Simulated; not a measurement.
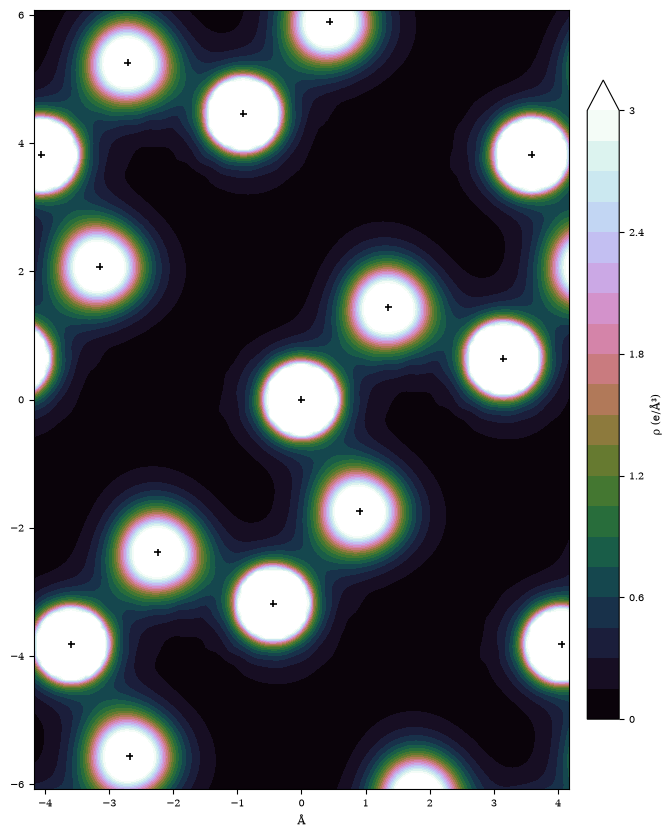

The valence electron density on a plane through atoms (crosses mark nuclei in the plane).

Method: DFT PBE, scalar-relativistic, plane waves, PAW.

Candidates:
A. GaN, a = 7.65 Å, b = 7.65 Å, c = 7.65 Å, α = 78.22°, β = 78.22°, γ = 78.22°. Space group P6₃mc; a cell that goes back to a database of computed crystals (as listed there, or changed since), not necessarily the ambient phase.
B. SiO$_{2}$, a = 7.11 Å, b = 7.11 Å, c = 7.37 Å, α = 90.00°, β = 90.00°, γ = 90.00°. Space group I-42d; a cell that goes back to a database of computed crystals (as listed there, or changed since), not necessarily the ambient phase.
C. Ga$_{15}$SiAs$_{16}$ (cell with a defect), a = 9.95 Å, b = 9.95 Å, c = 9.95 Å, α = 109.47°, β = 109.47°, γ = 109.47°. Computed without spin polarisation.

> Which candidate gave the map?

Candidate A: GaN on the (101̄) plane of the calculation cell, which holds Ga and N. Ga–N (1.98 Å): the density is about 0.71 e/Å³ at the midpoint.

Wall time of the runs: PBE single point (2 runs, 24 to 36 atoms), 1.7 to 5.8 s each; PBE relaxation (32 atoms), 60 s. They ran on 8 threads of Arm Neoverse V1. This isn't a like-for-like benchmark. The hosts were shared with other jobs. The program was a development build.
